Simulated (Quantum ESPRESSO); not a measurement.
# NbW (Cmmm) in Quantum ESPRESSO: single point with PBE

Aim: the single point of NbW with PBE.

All numbers are computed with Quantum ESPRESSO 7.5; they aren't measurements. Logs are shortened: lines on timing, memory, paths and dates and some standing lists are left out, and cuts for length are marked.

## Step 1: Starting point

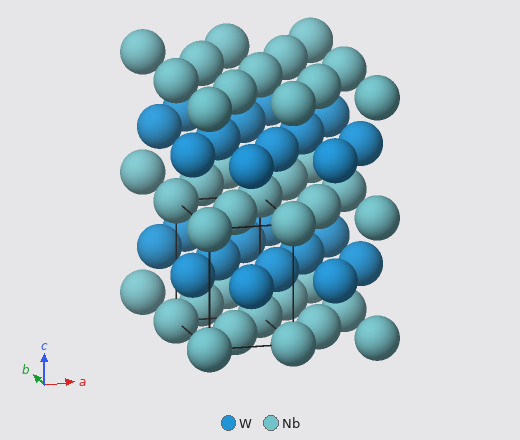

The structure, seen slightly off an axis (tungsten blue, niobium teal).

The cell comes from a database or a generator and needn't be the stable form of this composition.

## Step 2: Single point, PBE

run.py reads:

```python
import numpy as np
from ase.calculators.espresso import Espresso, EspressoProfile
from ase.io import read

atoms = read('NbW.cif')

input_data = {
    'control': {'calculation': 'scf', 'prefix': 'pwscf', 'outdir': './tmp', 'tprnfor': True, 'tstress': True, 'disk_io': 'nowf'},
    'system': {'ecutwfc': 55.0, 'ecutrho': 440.0, 'nbnd': 21, 'occupations': 'smearing', 'smearing': 'fd', 'degauss': 0.00367493},
    'electrons': {'conv_thr': 4e-10, 'electron_maxstep': 120, 'mixing_beta': 0.5},
}
pseudopotentials = {'W': 'W_pbe_v1.2.uspp.F.UPF', 'Nb': 'Nb.pbe-spn-kjpaw_psl.0.3.0.UPF'}
profile = EspressoProfile(command='pw.x', pseudo_dir='pseudo')
dft = Espresso(profile=profile, input_data=input_data, pseudopotentials=pseudopotentials, kpts=(10, 10, 6), koffset=(0, 0, 0))
atoms.calc = dft

print(f'energy {atoms.get_potential_energy():.8f} eV')
print('forces (eV/A)')
print(np.round(atoms.get_forces(), 6))
print('stress (eV/A^3, Voigt)')
print(np.round(atoms.get_stress(), 8))
print(f'Fermi level {dft.get_fermi_level():.4f} eV')
```

NbW.cif reads:

```cif
data_NbW
_cell_length_a 2.79024309
_cell_length_b 2.79024309
_cell_length_c 4.59849466
_cell_angle_alpha 90.00000000
_cell_angle_beta 90.00000000
_cell_angle_gamma 109.14487325
_space_group_name_H-M_alt 'P1'
_space_group_name_Hall 'P 1'
_space_group_IT_number 1
loop_
_space_group_symop_operation_xyz
'x,y,z'
loop_
_atom_site_label
_atom_site_type_symbol
_atom_site_symmetry_multiplicity
_atom_site_Wyckoff_symbol
_atom_site_fract_x
_atom_site_fract_y
_atom_site_fract_z
_atom_site_occupancy
W1 W 1 a 0.5000000000 0.5000000000 0.5000000000 1
Nb1 Nb 1 a 0.0000000000 0.0000000000 0.0000000000 1
```

Potentials or basis: SSSP 1.3 efficiency PBE.

Started as:

```console
$ OMP_NUM_THREADS=1 python run.py
```

What it wrote:

```text
energy -6713.28408532 eV
forces (eV/A)
[[0. 0. 0.]
 [0. 0. 0.]]
stress (eV/A^3, Voigt)
[-0.00359183 -0.00254513 -0.00371854 -0.         -0.          0.00150761]
Fermi level 19.8388 eV
```

espresso.pwi:

```text
&CONTROL
   calculation      = 'scf'
   tstress          = .true.
   tprnfor          = .true.
   outdir           = './tmp'
   prefix           = 'pwscf'
   disk_io          = 'nowf'
   pseudo_dir       = 'pseudo'
/
&SYSTEM
   nbnd             = 21
   ecutwfc          = 55.0
   ecutrho          = 440.0
   occupations      = 'smearing'
   degauss          = 0.00367493
   smearing         = 'fd'
   ntyp             = 2
   nat              = 2
   ibrav            = 0
/
&ELECTRONS
   electron_maxstep = 120
   conv_thr         = 4e-10
   mixing_beta      = 0.5
/
&IONS
/
&CELL
/
&FCP
/
&RISM
/
ATOMIC_SPECIES
W 183.84 W_pbe_v1.2.uspp.F.UPF
Nb 92.90637 Nb.pbe-spn-kjpaw_psl.0.3.0.UPF

K_POINTS automatic
10 10 6  0 0 0

CELL_PARAMETERS angstrom
2.79024309000000 0.00000000000000 0.00000000000000
-0.91508217853762 2.63592130152165 0.00000000000000
0.00000000000000 0.00000000000000 4.59849466000000

ATOMIC_POSITIONS angstrom
W 0.9375804557 1.3179606508 2.2992473300  
Nb 0.0000000000 0.0000000000 0.0000000000
```

espresso.pwo:

```text
This program is part of the open-source Quantum ESPRESSO suite
     for quantum simulation of materials; please cite
         "P. Giannozzi et al., J. Phys.:Condens. Matter 21 395502 (2009);
         "P. Giannozzi et al., J. Phys.:Condens. Matter 29 465901 (2017);
         "P. Giannozzi et al., J. Chem. Phys. 152 154105 (2020);
     in publications or presentations arising from this work. More details at

Warning: card &CELL ignored
Warning: card &FCP ignored
Warning: card &RISM ignored

     file Nb.pbe-spn-kjpaw_psl.0.3.0.UPF: wavefunction(s)  4S 4P renormalized
     Message from routine setup:
     using ibrav=0 with symmetry is DISCOURAGED, use correct ibrav instead

     G-vector sticks info
     --------------------
     sticks:   dense  smooth     PW     G-vecs:    dense   smooth      PW
     Sum         917     467    155                35631    12631    2393

     Using Slab Decomposition

     bravais-lattice index     =            0
     lattice parameter (alat)  =       5.2728  a.u.
     unit-cell volume          =     228.2374 (a.u.)^3
     number of atoms/cell      =            2
     number of atomic types    =            2
     number of electrons       =        27.00
     number of Kohn-Sham states=           21
     kinetic-energy cutoff     =      55.0000  Ry
     charge density cutoff     =     440.0000  Ry
     scf convergence threshold =      4.0E-10
     mixing beta               =       0.5000
     number of iterations used =            8  plain     mixing
     Exchange-correlation= SLA  PW   PBX  PBC
                           (   1   4   3   4   0   0   0)

     celldm(1)=   5.272795  celldm(2)=   0.000000  celldm(3)=   0.000000
     celldm(4)=   0.000000  celldm(5)=   0.000000  celldm(6)=   0.000000

     crystal axes: (cart. coord. in units of alat)
               a(1) = (   1.000000   0.000000   0.000000 )
               a(2) = (  -0.327958   0.944692   0.000000 )
               a(3) = (   0.000000   0.000000   1.648062 )

     reciprocal axes: (cart. coord. in units 2 pi/alat)
               b(1) = (  1.000000  0.347158 -0.000000 )
               b(2) = (  0.000000  1.058546  0.000000 )
               b(3) = (  0.000000 -0.000000  0.606773 )

     PseudoPot. # 1 for W  read from file:
     W_pbe_v1.2.uspp.F.UPF
     Pseudo is Ultrasoft + core correction, Zval = 14.0
     Generated by new atomic code, or converted to UPF format
     Using radial grid of  923 points,  8 beta functions with:
                l(1) =   0
                l(2) =   0
                l(3) =   0
                l(4) =   1
                l(5) =   1
                l(6) =   2
                l(7) =   2
                l(8) =   3
     Q(r) pseudized with  6 coefficients,  rinner =    1.350   1.350   1.350
                                                       1.350   1.350   1.350
                                                       1.350

     PseudoPot. # 2 for Nb read from file:
     Nb.pbe-spn-kjpaw_psl.0.3.0.UPF
     Pseudo is Projector augmented-wave + core cor, Zval = 13.0
     Generated using "atomic" code by A. Dal Corso  v.5.0.99 svn rev. 10869
     Shape of augmentation charge: PSQ
     Using radial grid of 1227 points,  6 beta functions with:
                l(1) =   0
                l(2) =   0
                l(3) =   1
                l(4) =   1
                l(5) =   2
                l(6) =   2
     Q(r) pseudized with 0 coefficients

     atomic species   valence    mass     pseudopotential
     W                14.00   183.84000     W ( 1.00)
     Nb               13.00    92.90637     Nb( 1.00)

      4 Sym. Ops., with inversion, found

   Cartesian axes

     site n.     atom                  positions (alat units)
         1        W      tau(   1) = (   0.3360211   0.4723462   0.8240312  )
         2        Nb     tau(   2) = (   0.0000000   0.0000000   0.0000000  )

     number of k points=   208  Fermi-Dirac smearing, width (Ry)=  0.0037

     Number of k-points >= 100: set verbosity='high' to print them.

     Dense  grid:    35631 G-vectors     FFT dimensions: (  36,  36,  60)

     Smooth grid:    12631 G-vectors     FFT dimensions: (  25,  25,  45)

     Initial potential from superposition of free atoms

     starting charge      26.8975, renormalised to      27.0000

     negative rho (up, down):  6.383E-02 0.000E+00
     Starting wfcs are   23 randomized atomic wfcs

     Self-consistent Calculation

     iteration #  1     ecut=    55.00 Ry     beta= 0.50
     Davidson diagonalization with overlap
     ethr =  1.00E-02,  avg # of iterations =  3.1

     negative rho (up, down):  6.612E-02 0.000E+00

     total energy              =    -493.27858983 Ry
     estimated scf accuracy    <       0.33967497 Ry

     iteration #  2     ecut=    55.00 Ry     beta= 0.50
     Davidson diagonalization with overlap
     ethr =  1.26E-03,  avg # of iterations =  2.4

     negative rho (up, down):  6.600E-02 0.000E+00

     total energy              =    -493.18015151 Ry
     estimated scf accuracy    <       1.84444641 Ry

     iteration #  3     ecut=    55.00 Ry     beta= 0.50
     Davidson diagonalization with overlap
     ethr =  1.26E-03,  avg # of iterations =  2.0

     negative rho (up, down):  6.766E-02 0.000E+00

     total energy              =    -493.41448359 Ry
     estimated scf accuracy    <       0.02669203 Ry

     iteration #  4     ecut=    55.00 Ry     beta= 0.50
     Davidson diagonalization with overlap
     ethr =  9.89E-05,  avg # of iterations =  1.5

     negative rho (up, down):  6.841E-02 0.000E+00

     total energy              =    -493.41723950 Ry
     estimated scf accuracy    <       0.00057110 Ry

     iteration #  5     ecut=    55.00 Ry     beta= 0.50
     Davidson diagonalization with overlap
     ethr =  2.12E-06,  avg # of iterations =  3.8

     negative rho (up, down):  6.843E-02 0.000E+00

     total energy              =    -493.41731628 Ry
     estimated scf accuracy    <       0.00003634 Ry

     iteration #  6     ecut=    55.00 Ry     beta= 0.50
     Davidson diagonalization with overlap
     ethr =  1.35E-07,  avg # of iterations =  2.1

     negative rho (up, down):  6.835E-02 0.000E+00

     total energy              =    -493.41732195 Ry
     estimated scf accuracy    <       0.00000092 Ry

     iteration #  7     ecut=    55.00 Ry     beta= 0.50
     Davidson diagonalization with overlap
     ethr =  3.40E-09,  avg # of iterations =  3.9

     negative rho (up, down):  6.832E-02 0.000E+00

     total energy              =    -493.41732256 Ry
     estimated scf accuracy    <       0.00000012 Ry

     iteration #  8     ecut=    55.00 Ry     beta= 0.50
     Davidson diagonalization with overlap
     ethr =  4.47E-10,  avg # of iterations =  1.3

     negative rho (up, down):  6.829E-02 0.000E+00

     total energy              =    -493.41732257 Ry
     estimated scf accuracy    <       0.00000001 Ry

     iteration #  9     ecut=    55.00 Ry     beta= 0.50
     Davidson diagonalization with overlap
     ethr =  4.43E-11,  avg # of iterations =  2.1

     negative rho (up, down):  6.829E-02 0.000E+00

     total energy              =    -493.41732258 Ry
     estimated scf accuracy    <          8.1E-10 Ry

     iteration # 10     ecut=    55.00 Ry     beta= 0.50
     Davidson diagonalization with overlap
     ethr =  3.02E-12,  avg # of iterations =  2.1

     negative rho (up, down):  6.829E-02 0.000E+00

     End of self-consistent calculation

     Number of k-points >= 100: set verbosity='high' to print the bands.

     the Fermi energy is    19.8388 ev

!    total energy              =    -493.41732258 Ry
     estimated scf accuracy    <          4.8E-11 Ry
     smearing contrib. (-TS)   =      -0.00095880 Ry
     internal energy E=F+TS    =    -493.41636378 Ry

     The total energy is F=E-TS. E is the sum of the following terms:
     one-electron contribution =     -28.50291769 Ry
     hartree contribution      =      30.94013414 Ry
     xc contribution           =     -70.18606620 Ry
     ewald contribution        =    -217.17596525 Ry
     one-center paw contrib.   =    -208.49154879 Ry

     convergence has been achieved in  10 iterations

     negative rho (up, down):  6.829E-02 0.000E+00

     Forces acting on atoms (cartesian axes, Ry/au):

     atom    1 type  1   force =     0.00000000    0.00000000    0.00000000
     atom    2 type  2   force =     0.00000000    0.00000000    0.00000000

     Total force =     0.000000     Total SCF correction =     0.000000

     Computing stress (Cartesian axis) and pressure

     negative rho (up, down):  6.829E-02 0.000E+00
          total   stress  (Ry/bohr**3)                   (kbar)     P=        5.26
   0.00003912  -0.00001642   0.00000000            5.75       -2.42        0.00
  -0.00001642   0.00002772   0.00000000           -2.42        4.08        0.00
   0.00000000   0.00000000   0.00004050            0.00        0.00        5.96

=------------------------------------------------------------------------------=
   JOB DONE.
=------------------------------------------------------------------------------=
```

Run time: 1.9 min. Hardware: 1 thread of Arm Neoverse V1, shared host; peak memory 0.38 GiB.

What came out:

| Property | Result |
| --- | --- |
| Free energy | -6713.2847 eV |
| Pressure | 0.5 GPa |
| Band gap on the k mesh | none (metal or under the smearing width) |

Spin-orbit coupling is left out, which matters for the levels of W.
